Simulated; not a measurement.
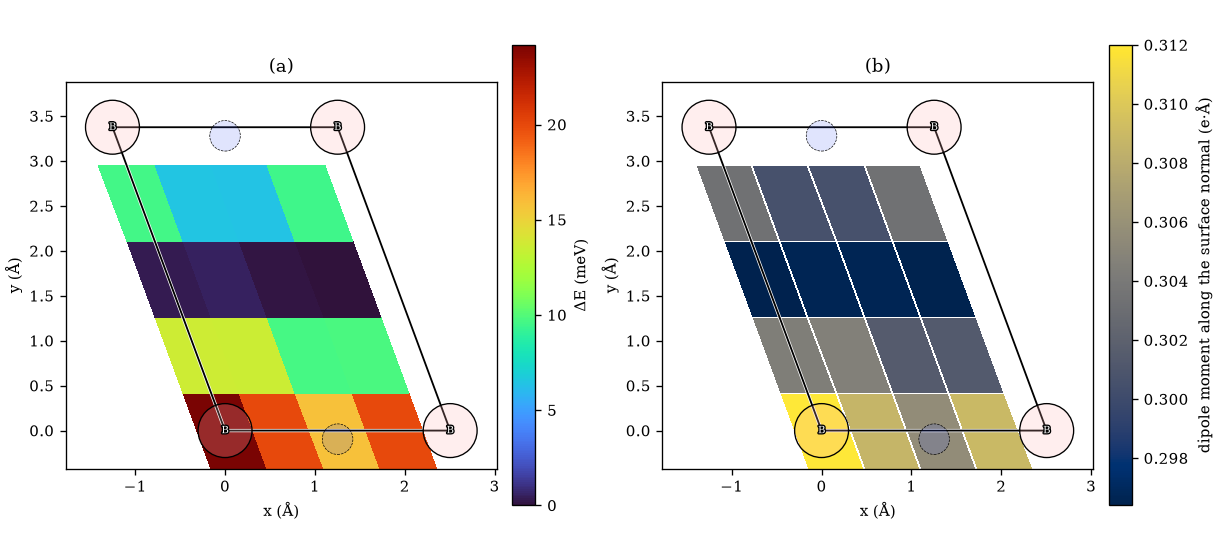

CO on a BN(101) slab cut from the R3m phase, its upper half relaxed before the scan (12 atoms of substrate and one adsorbate in a 2 × 1 cell). CO (O end down) is moved over the surface cell at a fixed height above a rigid substrate; the origin of the map has the adsorbate above B11; the height is held at 3.20 Å. Places are given modulo a cell vector. The map is drawn in real space over the plane of the surface. The scan uses a 4 × 4 grid. Places are given in fractions of the 1 × 1 surface cell. Energies are in meV, from the lowest grid point. At a fixed height the lowest place need not be the adsorption site. Method: DFT PBE+D3(BJ), scalar-relativistic, plane waves, PAW. Settings: cutoff 420 eV, k-mesh 6×8×1, gaussian smearing 0.05 eV, no spin polarisation.

Panel (a) is the energy and panel (b) the computed dipole moment along the surface normal on the same grid.

The picture shows one coloured cell a grid point, labelled circles for the atoms of the top layer and small ones for the second layer, the outline of one cell of the plane.

Q: How does the dipole moment along the surface normal vary over the map, and what is it at the lowest grid point?

A: It runs from 0.30 e·Å at the trough between two rows of top atoms, (0/4, 2/4) of the cell vectors to 0.31 e·Å at the top site over a surface B atom, (0/4, 0/4) of the cell vectors. At the lowest grid point, (3/4, 2/4) of the cell vectors, it is 0.30 e·Å.

| second ↓, first → | 0/4 | 1/4 | 2/4 | 3/4 |
| --- | --- | --- | --- | --- |
| 3/4 | 0.30 | 0.30 | 0.30 | 0.30 |
| 2/4 | 0.30 | 0.30 | 0.30 | 0.30 |
| 1/4 | 0.30 | 0.30 | 0.30 | 0.30 |
| 0/4 | 0.31 | 0.31 | 0.31 | 0.31 |

PAW datasets: the set soft_1.

Cost: a run of the calculation behind this (14 atoms in its input) needed 30 min of wall time on one thread of Intel Xeon Platinum 8259CL (Skylake/Cascade Lake). Launch command: `dft run input.yaml --threads 1 --pin off --max-ram 3072MiB --backend cpu --events-out ev --progress --plain --runs-dir out`. The host was shared, so the time is rough. The program was a development build.
